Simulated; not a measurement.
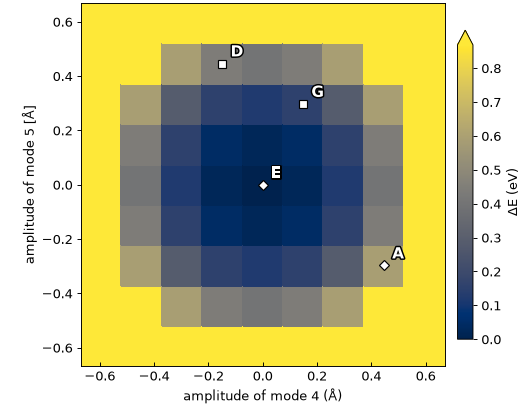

Cu3Sb (Fm-3m, No. 225; 4 atoms in the cell). The energy is mapped over two normal modes frozen in (zone-centre modes of the 4-atom cell of this scan). Coordinates scanned: (1) amplitude of mode 4 (70 cm⁻¹), largest displacement; (2) amplitude of mode 5 (70 cm⁻¹), largest displacement. Nothing is relaxed (the cell and all other modes fixed). Grid: 9 × 9 points; 16 points were computed and 65 follow by symmetry. Points are written as (first, second). All energies are given in eV per cell relative to the lowest grid point. Theory: DFT PBE, scalar-relativistic, plane waves, PAW. Settings: cutoff 520 eV, k-mesh 12×12×12, gaussian smearing 0.15 eV, no spin polarisation.

In the figure: one coloured cell a grid point, one colour for all values above the top of the scale, lettered points.

Is G the lowest point of the computed grid?

Answer. No. G lies 0.15 eV above the lowest grid point, which is at (0.000 Å, 0.000 Å).

Rank the lettered points by energy, lowest first.

Answer. E (0.00 eV), G (0.15 eV), D (0.44 eV), A (0.59 eV).

What kind of point is each of A, D, E, G: minimum, saddle, maximum or slope?

Answer. A: on a slope; D: on a slope; E: minimum; G: on a slope. (In these two coordinates alone; a stationary point may lie a little off the grid point.)

The run behind this (4 atoms in its input) took 15 min of wall time on 2 threads of Arm Neoverse V2. Launch command: `dft run input.yaml --threads 2 --pin off --max-ram 4096MiB --backend cpu --events-out ev --progress --plain --runs-dir out`. The host was shared with other jobs. The program was a development build.
